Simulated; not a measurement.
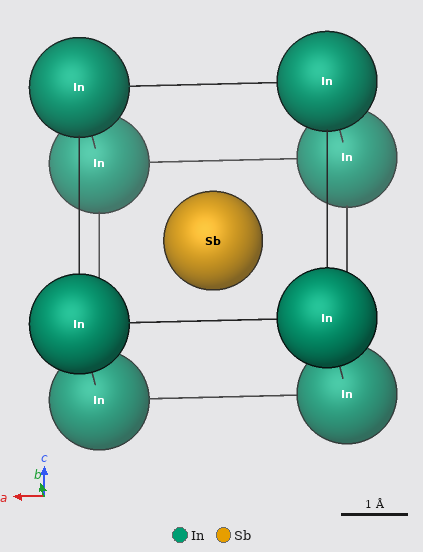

Reference structure: a symmetric starting cell of InSb. The picture is a spheres-only view of the cell of the calculation, seen from a free direction.

Method: DFT PBE, scalar-relativistic, plane waves, PAW. (plane-wave cutoff 420 eV; k-point mesh 12 × 12 × 12; occupations gaussian; smearing width 0.1 eV; no spin polarisation)

Change: All lengths are scaled by +1.2 % (volume +3.8 %), the atoms keeping their fractional coordinates. No relaxation follows. The starting cell wasn't computed here and needn't be at equilibrium, so the pressure needn't be due to the change alone.

Q: What is the effect?

A: The pressure is −1.7 GPa (not all of it need come from the change, since the unchanged cell can be under pressure at this level too). All forces vanish by symmetry. Some distances before and after: In–Sb 3.298 → 3.339 Å. The space group stays Pm-3m (No. 221).

Time and hardware: the PBE single point behind this (2 atoms in its input) took 6.7 s of wall time on one thread (processor not recorded). Launch command: `dft run input.yaml --threads 1 --pin off --max-ram 1331MiB --backend cpu --events-out ev --progress --plain --runs-dir out`. The program was a development build.
